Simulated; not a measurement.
# Calculations on TaN and related structures

## 1. Relaxation

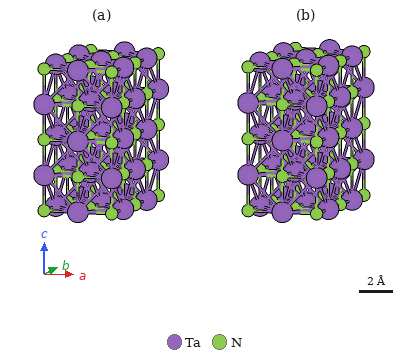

The structure of solid TaN (set up in Fm-3m) (coarse preliminary run) before (left) and after (right) a relaxation, at one scale.

Style: ball-and-stick. Shown: the conventional cell (4 times the calculation's cell), repeated 1 × 2 × 2 with one cell outlined, slightly off an axis. Lengths and directions refer to the drawn axes.

Computed with DFT PBE, scalar-relativistic, plane waves, PAW. Set-up: plane-wave cutoff 420 eV; k-point mesh 8 × 8 × 8; occupations gaussian; smearing width 0.1 eV; no spin polarisation; cell and atoms relaxed; force threshold 0.05 eV/Å; at most 80 steps.

### Describe what moved and what it gained.

The atoms keep their places relative to the cell (all moves are under 0.005 Å). Cell: a = b = c 4.358 → 4.418 Å (+1.4 %). Volume +4.2 %. Near-neighbour distances that change, for instance: Ta–Ta 3.082 → 3.124 Å, N–Ta 2.179 → 2.209 Å. The space group stays Fm-3m (No. 225). After 2 accepted moves (3 points after the start) the energy has fallen by 19.2 meV per atom. All forces vanish by symmetry, so only the cell relaxes. Pressure: 14.74 GPa at the start and −0.06 GPa at the end. The SCF was repeated once at an unchanged geometry on a basis and grid sized afresh for the cell, which shifted the energy by 1.8 meV per atom at most.

## 2. Relaxation

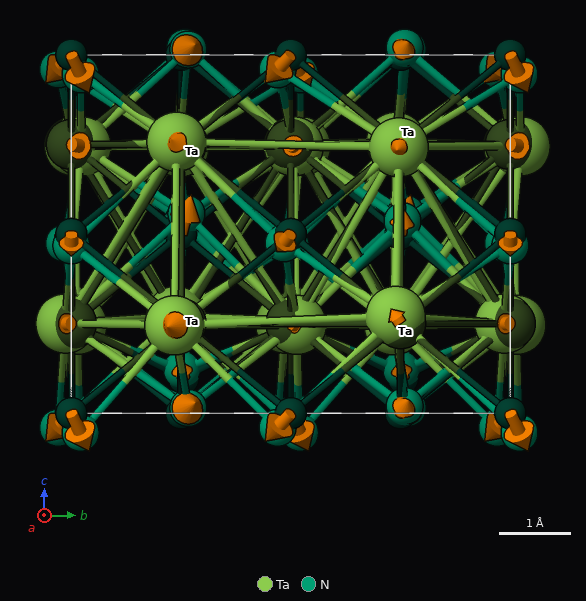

This is a relaxation of a defect cell of composition Ta$_{8}$N$_{9}$. The starting structure is drawn faded, the final one solid; orange arrows show the displacements, 2 times their true length.

Style: ball-and-stick. Shown: the larger cell on standard axes (2 times the calculation's cell), along the a axis.

Case: N interstitial, charge +0, atoms relaxed.

Level of theory: DFT PBE, scalar-relativistic, plane waves, PAW. Set-up: plane-wave cutoff 420 eV; k-point mesh 5 × 5 × 5; occupations gaussian; smearing width 0.1 eV; no spin polarisation; atoms relaxed in a fixed cell; force threshold 0.02 eV/Å; at most 60 steps.

Describe the change and its energy.

The energy falls by 4.862 eV per cell of the calculation in 15 accepted moves (20 points after the start). The largest force component goes from 4.2 to 0.014 eV/Å. The line search rejected the trial steps at points 3, 5, 11, 13, 16 of the run, counted from 0. The atom that moves furthest is an N atom (0.38 Å along [−2 1 −3]). By element the largest moves are N 0.38 Å, Ta 0.25 Å. The lattice vectors keep their values. Near-neighbour distances that change, for instance: N–N 1.803 → 2.213 Å, N–N 1.863 → 2.218 Å, Ta–Ta 3.123 → 3.461 Å, Ta–Ta 3.123 → 2.786 Å. Bond angles that change, for instance: Ta–N–Ta 180.0° → 155.7°, Ta–N–Ta 180.0° → 157.6°, Ta–N–Ta 180.0° → 161.1°.

Limits of the set-up: the cell has an odd number of electrons but was run without spin polarisation; the periodic images lie only 6.2 Å apart, so the values are limited by the cell's size.

## 3. Scan

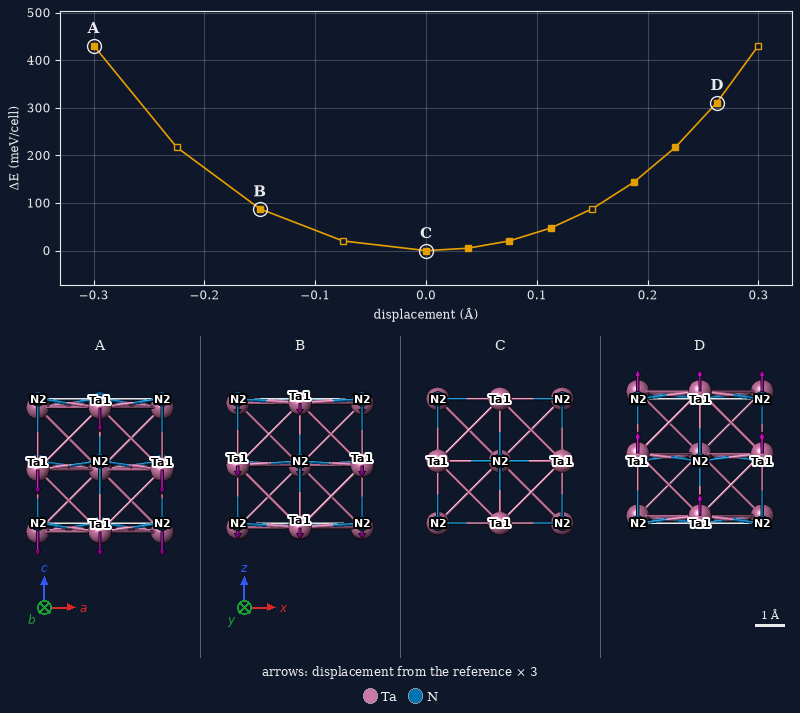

Energy scan for solid TaN (Fm-3m), in which the whole Ta sublattice is shifted rigidly, along Cartesian [0 0 1], all else fixed. The lettered frames are marked on the plot. Hollow markers are points alike by symmetry, not computed again. Style: ball-and-stick. Shown: the conventional cell (4 times the calculation's cell), along the b axis. Purple arrows: displacements from the reference. Lengths and directions refer to the drawn axes.

Method: DFT PBE, scalar-relativistic, plane waves, PAW. Settings: plane-wave cutoff 420 eV; k-point mesh 24 × 24 × 24; occupations gaussian; smearing width 0.15 eV; no spin polarisation. Energies (free energies at the smearing named) are counted from the relaxed crystal.

**Describe the profile.**

The lowest computed point lies at the displacement 0.00 Å (0 meV/cell). At the ends of the scan the energy is 431 meV/cell (−0.30 Å) and 431 meV/cell (0.30 Å). A fit over the points gives a curvature at zero of about 7.2 eV/Å² per cell. The well is symmetric. At the highest point the shortest interatomic distance is 1.91 Å, against 2.21 Å in the reference. The distortion takes the space group from Fm-3m to I4mm.

The computed points:

```tsv
displacement (Å)	ΔE (meV/cell)
−0.3000	431
−0.2250	217
−0.1500	88
−0.0750	20
0.0000	0
0.0375	5
0.0750	20
0.1125	47
0.1500	88
0.1875	144
0.2250	217
0.2625	311
0.3000	431
```

Points that are alike by symmetry were computed once.

## 4. Scan

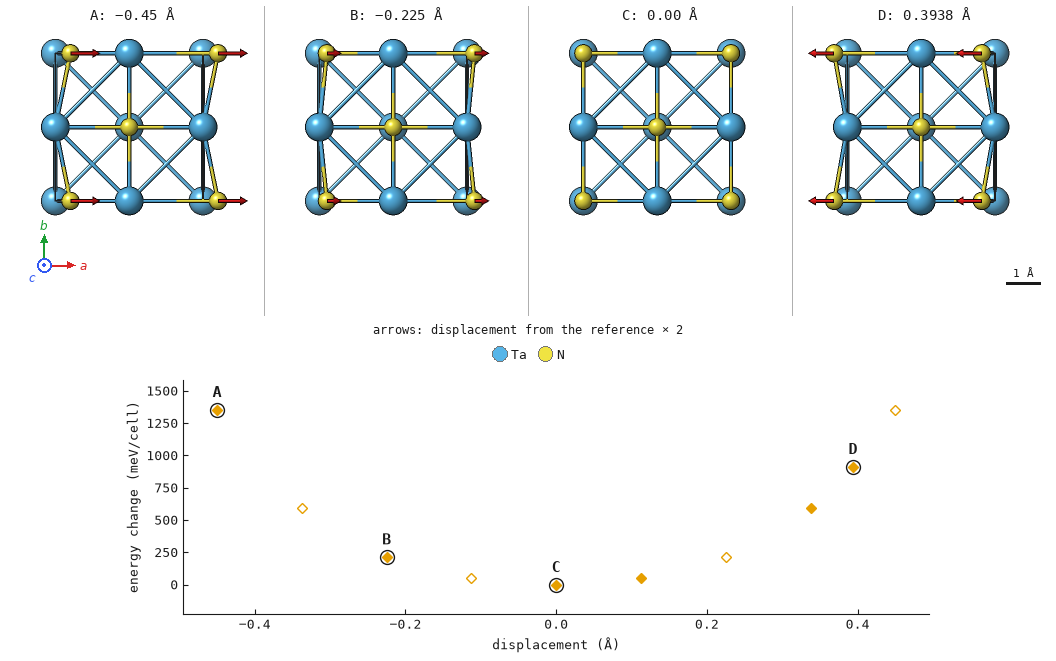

A scan of solid TaN (Fm-3m): an N atom (one in each cell of 8 atoms) is moved towards the nearest copy of atom 1 (Ta) at 2.209 Å, all else fixed. The lettered frames are marked on the plot. Hollow markers are points alike by symmetry, not computed again. A ball-and-stick model of the cell of the calculation, seen along the c axis. Red arrows: displacements from the reference.

Level of theory: DFT PBE, scalar-relativistic, plane waves, PAW. Set-up: plane-wave cutoff 420 eV; k-point mesh 14 × 14 × 14; occupations gaussian; smearing width 0.15 eV; no spin polarisation. Energies (free energies at the smearing named) are counted from the relaxed crystal.

Read off the main features of the energy profile.

Answer. The lowest computed point lies at the displacement 0.00 Å (0 meV/cell). The end points stand at 1355 meV/cell (−0.45 Å) and 1355 meV/cell (0.45 Å). The well is symmetric. At the highest point the shortest interatomic distance is 1.76 Å, against 2.21 Å in the reference. The distortion takes the space group from Fm-3m to P4mm.

Wall-clock times, where recorded: PBE cell relaxation (2 atoms), 1.7 s on 2 threads of Arm Neoverse V2; PBE single point (15 runs, 2 to 8 atoms), 3 to 31 s each on one thread of AMD EPYC 9R45 (Zen 5); PBE relaxation (17 atoms), 8.4 min on 4 threads of Intel Xeon Platinum 8488C (Sapphire Rapids). Launch command of the longest: `dft run input.yaml --threads 4 --pin off --max-ram 10240MiB --backend cpu --events-out ev --progress --plain --runs-dir out`. The times give a sense of scale, and aren't a controlled comparison. The hosts were shared, and the program was a development build.
